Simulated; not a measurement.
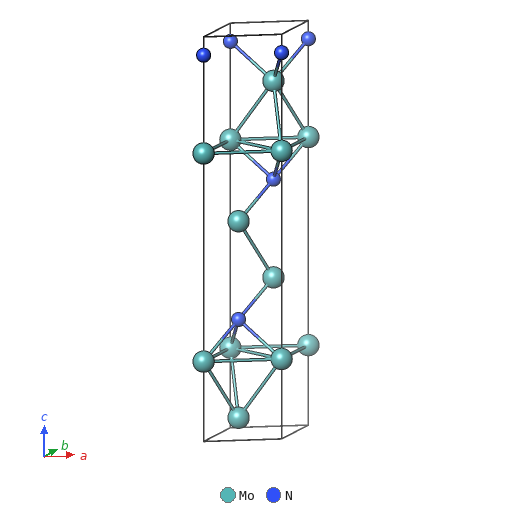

System: Mo₂N, space group R-3m (No. 166). The picture shows the cell.

The given structure:
```yaml
crystal:
  lattice:
    - [-1.44029, -2.49465, 0.00000]
    - [1.44029, -2.49465, 0.00000]
    - [0.00000, 0.00000, 14.97250]
  atoms:
    - { symbol: Mo, position: [0.00000, 0.00000, 0.19758] }
    - { symbol: Mo, position: [0.33333, 0.33333, 0.53092] }
    - { symbol: Mo, position: [0.66667, 0.66667, 0.86425] }
    - { symbol: Mo, position: [0.00000, 0.00000, 0.71192] }
    - { symbol: Mo, position: [0.33333, 0.33333, 0.04525] }
    - { symbol: Mo, position: [0.66667, 0.66667, 0.37858] }
    - { symbol: N, position: [0.00000, 0.00000, 0.95475] }
    - { symbol: N, position: [0.33333, 0.33333, 0.28808] }
    - { symbol: N, position: [0.66667, 0.66667, 0.62142] }
```

Method: rigid slide of a crystal across a plane by tilting cell vector c, one fault a cell, unrelaxed, by plane-wave density functional theory with PAW datasets, free energies less that of the undisturbed cell; scalar-relativistic. Level: r2SCAN, no spin polarisation.

wave cutoff 500 eV; k mesh 18×18×3; occupations Gaussian; smearing width 0.15 eV; k shift (0, 0, 0) (mesh steps); start relaxed; height of the cut 0 (fraction of cell vector c); slip vector (1, 0) (multiples of cell vectors a and b).

The points at slip 0.6 and 0.8 follow from computed ones by symmetry.

Predict the fault energy and shear traction against slip. The slip takes the values 0.0, 0.1, 0.2, 0.4, 0.6, 0.8.

The highest fault energy among the points, a lower bound to the barrier to rigid slip along this vector, is 5570 mJ/m² at slip 0.4; no local minimum, hence no metastable fault, shows among the points. The shear traction goes from 0 GPa at slip 0.0 to −59 GPa at 0.8, not monotonically, with a high of 59 GPa at 0.2.

```json
{"slip (fraction of the slip vector)": "0.0", "fault energy (mJ/m²)": "0.0", "shear traction (GPa)": "0"}
{"slip (fraction of the slip vector)": "0.1", "fault energy (mJ/m²)": "450.2", "shear traction (GPa)": "31"}
{"slip (fraction of the slip vector)": "0.2", "fault energy (mJ/m²)": "1760.0", "shear traction (GPa)": "59"}
{"slip (fraction of the slip vector)": "0.4", "fault energy (mJ/m²)": "5570.2", "shear traction (GPa)": "52"}
{"slip (fraction of the slip vector)": "0.6", "fault energy (mJ/m²)": "5570.2", "shear traction (GPa)": "-52"}
{"slip (fraction of the slip vector)": "0.8", "fault energy (mJ/m²)": "1760.0", "shear traction (GPa)": "-59"}
```

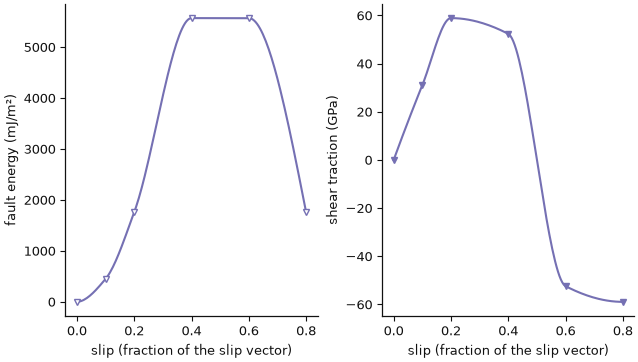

Keep in mind: no spin polarisation, a magnetic state may lie lower.

Cost: 4 of the runs behind this (r2SCAN single point; inputs of 9 atoms) took 20 s to 2.3 min of wall time each, on 2 threads of Intel Xeon 6975P-C (Granite Rapids). Launch command: `dft run input.yaml --threads 2 --pin off --max-ram 5120MiB --backend cpu --events-out ev --progress --plain --runs-dir out`. The hosts were shared, so the times are rough. The program was a development build.
